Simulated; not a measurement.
**Single-point calculation, with input and output: Ag3SI**

Ag3SI (R3, 5 atoms in the cell), computed with DFT, PBE, plane waves, PAW, no spin polarisation.

The structure derives from an entry of the Crystallography Open Database. The geometry comes from this level: r2SCAN (a point of a series of volumes). It belongs to a series of runs on one base structure; here: volume +12%. Figures and captions count atoms from 1; the log counts them from 0 in places.

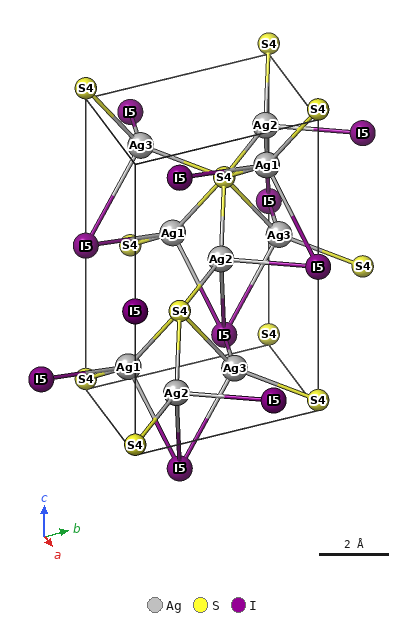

Figure 1. The input geometry (ball-and-stick view of the cell 3 times as large as that of the calculation, set on its symmetry axes, seen slightly off an axis; bonded neighbours outside the cell are drawn too; atoms are numbered from 1 in the order of the input). An atom can appear more than once, as a periodic image.

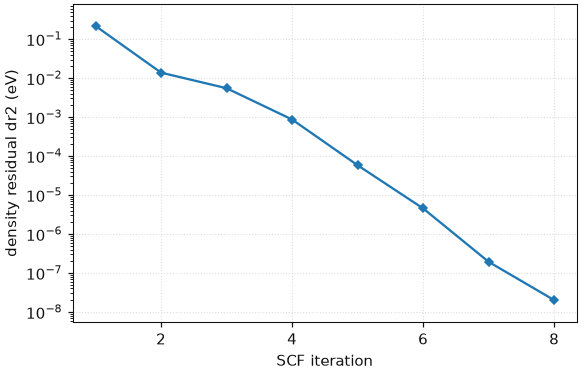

Figure 2. Convergence of the self-consistent field: density residual dr2 against the SCF iteration. The residual falls at every step.

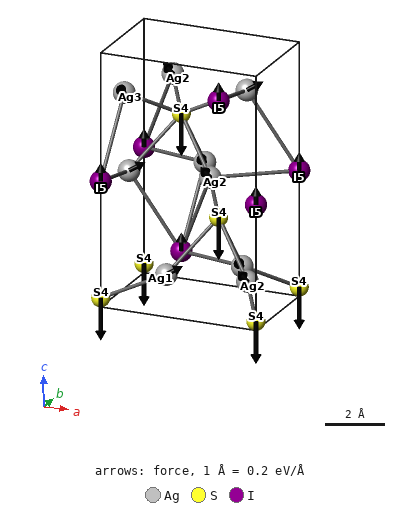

Figure 3. Forces on the atoms as black arrows (ball-and-stick view of the cell 3 times as large as that of the calculation, set on its symmetry axes, seen slightly off an axis; atoms are numbered from 1 in the order of the input). The largest act on S4 (0.30 eV/Å); I5 (0.13 eV/Å); all 3 Ag atoms (0.13 eV/Å). 

These pictures come from the run below.

**Input**
```yaml
crystal:
  lattice:
    - [3.5935160932, 2.0747174837, 2.9580589514]
    - [-3.5935160932, 2.0747174837, 2.9580589514]
    - [0.0, -4.1494349675, 2.9580589514]
  atoms:
    - { symbol: Ag, position: [0.5331030263, 0.8865355236, 0.0189299319] }
    - { symbol: Ag, position: [0.0189299319, 0.5331030263, 0.8865355236] }
    - { symbol: Ag, position: [0.8865355236, 0.0189299319, 0.5331030263] }
    - { symbol: S, position: [0.035933537, 0.035933537, 0.035933537] }
    - { symbol: I, position: [0.4943979814, 0.4943979814, 0.4943979814] }
kpoints:
  mp_grid: { grid: [2, 2, 2] }
hamiltonian:
  xc: pbe
scf:
  occupations: { method: fermi_dirac, width: 0.02 }
  n_extra_bands: 5
output:
  forces: true
  stress: true
  eigenvalues: true
basis:
  ecutwfc: 260
```

Command:
```bash
dft run input.yaml --threads 2 --pin off --max-ram 3686MiB --backend cpu --events-out ev --progress --plain --runs-dir out
```

**The program's output**
```
Warning: basis.ecutwfc = 260 eV is below the records' recommended 420 eV, and the density's cutoff is lower with it unless basis.ecutrho_ratio is high enough to keep the records' density cutoff: compare with a run at a higher cutoff
scf.n_extra_bands = 5 over 40 filled bands (N_el = 80.0): the run solves 45 bands
Engine: dft, aarch64-unknown-linux-gnu
Pseudopotentials: kind: paw
Pseudopotential: Ag, paw, valence charge 19, recommended cutoff 420 eV (normal), Ag.paw
Pseudopotential: S, paw, valence charge 6, recommended cutoff 420 eV (normal), S.paw
Pseudopotential: I, paw, valence charge 17, recommended cutoff 420 eV (normal), I.paw
Functional definition: PBE
  parameter kappa = 0.804
  parameter beta = 0.06672455060314922
  exchange = pbe_x(kappa = kappa, mu = beta*pi^2/3)
  correlation = pbe_c(beta = beta)
Crystal: 5 atoms, lattice volume = 132.323 Å³
Basis set: ecut = 260 eV, 1261 PW (Γ), exchange–correlation on 54×54×54 points (8 copies of the dense FFT grid, shifted against one another)
Bands: 45, of which v1, the nominal top of the filled ones, is band 40 counted from 1 (39 counted from 0)
Symmetry: 3 space group operations
Space group: R3 (ITA 146), of the structure as read, at distance tolerance 5.1e-5 Å
k-points: 4 of 8
Non-local potential: Ag, projectors of the file, l = 0: 3, l = 1: 2, l = 2: 2, l = 3: 1
Non-local potential: S, projectors of the file, l = 0: 2, l = 1: 2, l = 2: 2
Non-local potential: I, projectors of the file, l = 0: 2, l = 1: 2, l = 2: 2, l = 3: 2
PAW form: soft (Blöchl's): semilocal exchange-correlation on the pseudo side does not see the compensation charge
PAW one-centre angular grid: Ag, 590 points (default); XC on 64 Gauss nodes
PAW one-centre angular grid: S, 110 points (default); XC on 64 Gauss nodes
PAW one-centre angular grid: I, 590 points (default); XC on 64 Gauss nodes
Initial density: superposition of atomic densities (neutral atoms: chi_scale 0, normalization atom), corrected by the library's trained network
Initial wavefunctions: pseudopotential atomic-orbital guess
Functional: x = pbe(κ = 0.804, μ = 0.2195149727645171), c = pbe(β = 0.06672455060314922)
SCF iter   1: F=—  HF=-31183.549153 eV  |F-HF|=—  |Δ(HF+E_count)|=         —  Δρ=1.90e-2  dr2=2.17e-1  ethr=1.77e-3  ⟨swp⟩=7.0  Hψ=668  notcnv=0
preconditioner: auto → Resta (q_TF=auto, 2.509 Å⁻¹)  ε∞=9.5  [insulator: Δε(μ)=0.469 eV  Ē_g=7.501 eV  σ=0.020 eV  W_gap=1.00  n_scr=32 (ndim 8)  ℏωp=21.9 eV  f_vac=0.069  D(μ)=0.00/eV (n_scr^D=0)  ε∞_Penn≈9.5]
SCF iter   2: F=—  HF=-31183.470963 eV  |F-HF|=—  |Δ(HF+E_count)|=   7.82e-2  Δρ=5.65e-3  dr2=1.38e-2  ethr=2.72e-4  ⟨swp⟩=2.0  Hψ=381  notcnv=0  defer=3
SCF iter   3: F=—  HF=-31183.475977 eV  |F-HF|=—  |Δ(HF+E_count)|=   5.01e-3  Δρ=2.88e-3  dr2=5.50e-3  ethr=1.73e-5  ⟨swp⟩=3.0  Hψ=353  notcnv=0  defer=3
SCF iter   4: F=—  HF=-31183.476987 eV  |F-HF|=—  |Δ(HF+E_count)|=   1.01e-3  Δρ=1.19e-3  dr2=8.65e-4  ethr=6.88e-6  ⟨swp⟩=3.0  Hψ=281  notcnv=0  defer=3
SCF iter   5: F=—  HF=-31183.477199 eV  |F-HF|=—  |Δ(HF+E_count)|=   2.12e-4  Δρ=2.62e-4  dr2=5.81e-5  ethr=1.08e-6  ⟨swp⟩=2.5  Hψ=283  notcnv=0  defer=3
SCF iter   6: F=—  HF=-31183.476348 eV  |F-HF|=—  |Δ(HF+E_count)|=   8.51e-4  Δρ=4.55e-5  dr2=4.53e-6  ethr=7.26e-8  ⟨swp⟩=2.0  Hψ=265  notcnv=0  defer=3
SCF iter   7: F=—  HF=-31183.476351 eV  |F-HF|=—  |Δ(HF+E_count)|=   2.68e-6  Δρ=8.95e-6  dr2=1.93e-7  ethr=5.66e-9  ⟨swp⟩=2.0  Hψ=269  notcnv=0  defer=3
SCF iter   8: F=-31183.476351 eV  HF=-31183.476351 eV  |F-HF|=2.03e-8  |Δ(HF+E_count)|=   1.48e-7  Δρ=3.44e-6  dr2=2.01e-8  ethr=1.25e-10  ⟨swp⟩=8.2  Hψ=681  notcnv=0
SCF 1 converged in 8 iterations: F = -31183.476351 eV  dr2 = 2.01e-8
  greatest PAW one-centre occupation: 1.003 electrons in one spin orbital (limit 2), on the I atom at site 4 (counted from 0), in its partial waves of l = 2
SCF converged after 8 iterations
Free energy (F): -31183.476351 eV
Harris-Foulkes:  -31183.476351 eV  (|F-HF|=2.03e-8)
Internal energy: -31183.476349 eV  (E = F + TS)
E sigma→0 (E₀):  -31183.476350 eV
Entropy (-TS):   -0.000001 eV (-0.000 meV/atom)
Fermi energy:    8.238514 eV
--- Per-component energies (eV) ---
  E_band       = -1480.590568
  E_kinetic    = 1898.228180
  E_local      = -11353.214426  (includes V_loc(G=0)·N_el)
  E_nonlocal   = 166.415888
  E_hartree    = 5196.952530
  E_xc         = -778.152033
  E_vxc        = -918.022162  (∫ρ·V_xc dr)
  E_paw        = -17125.773499  (= ΣΔE_a)
  E_vpaw       = -1667.912558  (= ΣTr[D̂ρ^β])
  E_aug_tail   = 0.010929  (compensation charges beyond the density's cutoff)
  E_ewald      = -9187.943920
  E_smearing   = -0.000001  (= −TS)
  E_closure    = 0.000000  (closes the sum)
  Σ components = -31183.476351   (vs F -31183.476351, Δ=0.00e0)
--- Forces (eV/Å), atoms counted from 1 ---
  atom   1  Ag     0.07715342     0.08412349     0.05614156
  atom   2  Ag    -0.11142979     0.02475508     0.05614156
  atom   3  Ag     0.03427637    -0.10887857     0.05614156
  atom   4  S     -0.00000000     0.00000000    -0.29887452
  atom   5  I      0.00000000    -0.00000000     0.13045550
  max |Σ_I F_I| component: 5.65e-6 eV/Å
--- Stress (GPa, compression-positive) ---
       -3.447324      -0.000000      -0.000000
        0.000000      -3.447324      -0.000000
       -0.000000      -0.000000      -3.405408
  P = ⅓ Tr σ = -3.4334 GPa (-34.334 kbar)
--- Band table (eV) ---
  k-point 0: bands = ["-82.7345", "-82.7327", "-82.7327", "-46.1734", "-46.1626", "-46.1626", "-46.1505", "-46.1505", "-46.1472", "-46.1356", "-46.1356", "-46.1287", "-36.3836", "-36.3836", "-36.3822", "-36.3770", "-36.3770", "-4.0960", "-3.6043", "4.1960", "4.2193", "4.2193", "4.6149", "4.6149", "4.6252", "4.8443", "4.8600", "4.8600", "5.1962", "5.1962", "5.2888", "5.4956", "5.4956", "5.5844", "6.0518", "6.0518", "6.0900", "7.5742", "7.7045", "7.7045", "8.4691", "10.5292", "10.5292", "14.8726", "15.3039"]
  k-point 1: bands = ["-82.7343", "-82.7331", "-82.7325", "-46.1737", "-46.1604", "-46.1550", "-46.1509", "-46.1456", "-46.1450", "-46.1356", "-46.1315", "-46.1276", "-36.3832", "-36.3811", "-36.3735", "-36.3686", "-36.3680", "-3.8046", "-3.7450", "3.5723", "4.0494", "4.2108", "4.3395", "4.4152", "4.6236", "4.7052", "4.9149", "5.1074", "5.1498", "5.2201", "5.2481", "5.3870", "5.4907", "5.5360", "5.8464", "6.5864", "6.8248", "6.9549", "7.1702", "7.5383", "11.0107", "11.3169", "11.5792", "12.5935", "14.1190"]
  k-point 2: bands = ["-82.7341", "-82.7333", "-82.7330", "-46.1779", "-46.1609", "-46.1593", "-46.1540", "-46.1515", "-46.1396", "-46.1358", "-46.1350", "-46.1313", "-36.3939", "-36.3855", "-36.3811", "-36.3724", "-36.3677", "-3.7292", "-3.6611", "3.2931", "3.6215", "4.2319", "4.4302", "4.4414", "4.5066", "4.6946", "4.9441", "5.0013", "5.1144", "5.2430", "5.3009", "5.3045", "5.3741", "5.4521", "5.7427", "5.7847", "7.1790", "7.3918", "7.7168", "7.9859", "9.8854", "10.4783", "12.6929", "12.9303", "14.0773"]
  k-point 3: bands = ["-82.7339", "-82.7335", "-82.7335", "-46.1775", "-46.1642", "-46.1618", "-46.1618", "-46.1516", "-46.1516", "-46.1367", "-46.1367", "-46.1367", "-36.3945", "-36.3945", "-36.3871", "-36.3871", "-36.3841", "-3.7041", "-3.5519", "3.4164", "3.5540", "3.5540", "4.6589", "4.6589", "4.7630", "5.0823", "5.0823", "5.0879", "5.1638", "5.1638", "5.2292", "5.3780", "5.3780", "5.4735", "5.6297", "5.6297", "5.8601", "6.7958", "6.9717", "6.9717", "11.7433", "12.4351", "12.4351", "14.3982", "14.4014"]
```

**Results in brief**

- outcome: converged
- space group (tolerance 0.01 Å): R3 (146)
- electrons treated: 80
- free energy: −31183.4764 eV
- Fermi energy: 8.239 eV
- band gap: 0.48 eV
- pressure: −3.43 GPa
- largest force (length of the vector): 0.299 eV/Å
- hardware: 2 threads of Arm Neoverse V2, 24 GiB of memory available, shared host
- wall time: 0.63 s (CPU time 1.1 s)
- peak memory: 0.31 GiB

The program warns: the cutoff is below the recommended one. The k-point mesh is coarse for a cell of this size, so the results may not be converged.
